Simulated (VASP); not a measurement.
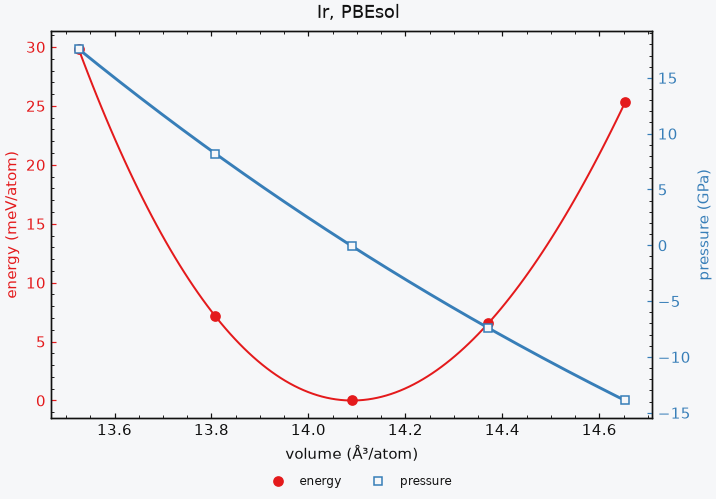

The figure shows the energy and pressure against volume for Ir, space group Fm-3m (No. 225).

Cell as given: a = 2.711 Å, b = 2.711 Å, c = 2.711 Å, α = 60.00°, β = 60.00°, γ = 60.00°; 1 atom.

Computed with VASP 6.6.1: plane-wave DFT, no spin polarisation; energies at scaled volumes of the given cell, shape and fractions fixed, counted from the fit's minimum, third-order Birch-Murnaghan fit. Level: PBEsol.

k mesh 10×10×10; occupations Fermi–Dirac; smearing width 0.05 eV; potentials VASP PAW PBE potentials, recommended; wave cutoff 520 eV.

Tabulate the plotted points.

| volume (Å³/atom) | energy (meV/atom) | pressure (GPa) |
| --- | --- | --- |
| 13.53 | 29.79 | 17.58 |
| 13.81 | 7.15 | 8.22 |
| 14.09 | 0.00 | −0.07 |
| 14.37 | 6.58 | −7.41 |
| 14.65 | 25.32 | −13.90 |

Cost: 6 timed runs behind this (PBEsol equation of state) took 4.4 to 24 s of wall time each (median 4.8 s), on one MPI rank of Intel Xeon Platinum 8375C (Ice Lake). Launch command: `mpirun -np 1 vasp_std > vasp.out`. The hosts were shared with other jobs.
